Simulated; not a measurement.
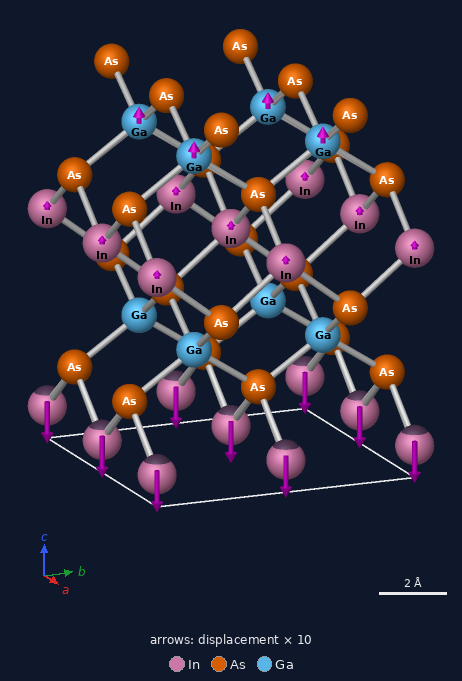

This is a relaxation of a slab of composition InGaAs2 (cut from the P-4m2 phase). The starting structure is drawn faded, the final one solid; purple arrows show the displacements, magnified 10 times.

A ball-and-stick model of the 2 × 2 repeat of the cell, outlined in the plane, without the vacuum, seen slightly off an axis.

Case: (0 0 1) slab, atoms relaxed. The slab is the (0 0 1) face of InGaAs2.

Computed with DFT PBE, scalar-relativistic, plane waves, PAW.

Input file:
```yaml
crystal:
  lattice:
    - [4.2090815484, 0.0, 0.0]
    - [0.0, 4.2090815484, 0.0]
    - [0.0, 0.0, 25.3839230187]
  atoms:
    - { symbol: In, position: [0.0, 0.0, 0.2954626042] }
    - { symbol: As, position: [0.5, 0.0, 0.3591075694] }
    - { symbol: Ga, position: [0.5, 0.5, 0.4136425434] }
    - { symbol: As, position: [0.0, 0.5, 0.4681775174] }
    - { symbol: In, position: [0.0, 0.0, 0.5318224826] }
    - { symbol: As, position: [0.5, 0.0, 0.5954674478] }
    - { symbol: Ga, position: [0.5, 0.5, 0.6500024218] }
    - { symbol: As, position: [0.0, 0.5, 0.7045373958] }
basis:
  ecutwfc: 420
kpoints:
  mp_grid: { grid: [8, 8, 1] }
hamiltonian:
  xc: pbe
scf:
  occupations: { method: gaussian, width: 0.1 }
output:
  forces: true
  eigenvalues: true
relax:
  adjacent_minimum: "off"
  f_tol: 0.02
  max_steps: 60
efield:
  axis: 3
  dipole_correction: true
  ramp_width: 0.04
```

Launched with:
```bash
dft run input.yaml --threads 1 --pin off --max-ram 2560MiB --backend cpu --events-out ev --progress --plain --runs-dir out
```

What did the optimiser do to the structure, and how much energy did it gain?

Answer. The largest move relative to the layer's centre is that of In1, 0.13 Å along the normal (−c). By element the largest moves are In 0.13 Å, Ga 0.05 Å, As 0.02 Å. The cell stays as it was. Some distances before and after: In1–As2 2.653 → 2.740 Å, As6–Ga7 2.519 → 2.543 Å, Ga7–As8 2.519 → 2.499 Å, In5–As6 2.653 → 2.642 Å. Among the angles between lasting bonds that change: As2–In1–As2 105.0° → 100.4°, In1–As2–In1 105.0° → 100.4°. The energy falls by 43.3 meV per cell of the calculation in 4 geometry steps. Largest force component: 0.54 eV/Å at the start, 0.0036 eV/Å at the end. Cost: 6.8 min on 1 thread of Arm Neoverse V2 (shared host), peak memory 0.92 GiB.
